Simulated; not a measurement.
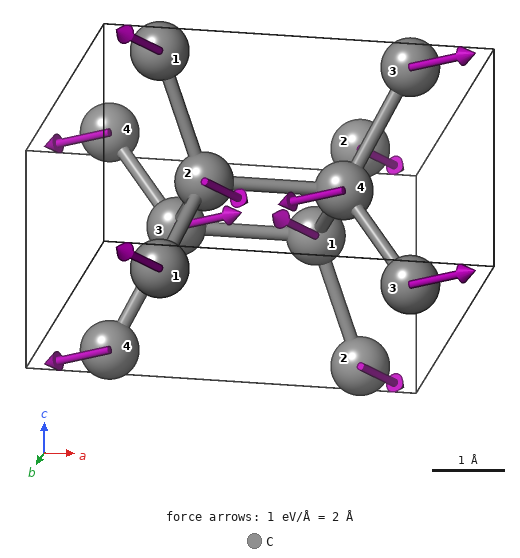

A changed version of a symmetric starting cell of C (made from another compound by putting C in place of Si), with the computed forces as purple arrows. Besides, all lengths are scaled by +2.7 % (volume +8.4 %). A ball-and-stick model of the conventional cell (2 times the calculation's cell), seen from a free direction. Lengths and directions refer to the drawn axes.

Theory: DFT PBE, scalar-relativistic, plane waves, PAW. (plane-wave cutoff 420 eV; k-point mesh 10 × 10 × 10; occupations gaussian; smearing width 0.02 eV; no spin polarisation)

Where do the forces point?

The atoms keep their fractional coordinates. No relaxation follows. The starting cell wasn't computed here and needn't be at equilibrium, so the pressure needn't be due to the change alone. Some distances before and after: C–C 1.928 → 1.981 Å, C–C 1.900 → 1.951 Å. The space group stays I4/mmm (No. 139). The pressure is −64.7 GPa (not all of it need come from the change, since the unchanged cell can be under pressure at this level too). The principal stresses (compression positive) are −68.2 GPa along c and −62.9 GPa across it. The largest forces, 0.55 eV/Å, act on C1, C2, C3 and C4; on C3 it points along [1 −1 0].

The PBE single point behind this (4 atoms in its input) needed 4.7 s (wall time) on one thread (processor not recorded). The command was `dft run input.yaml --threads 1 --pin off --max-ram 1331MiB --backend cpu --events-out ev --progress --plain --runs-dir out`. The program was a development build.
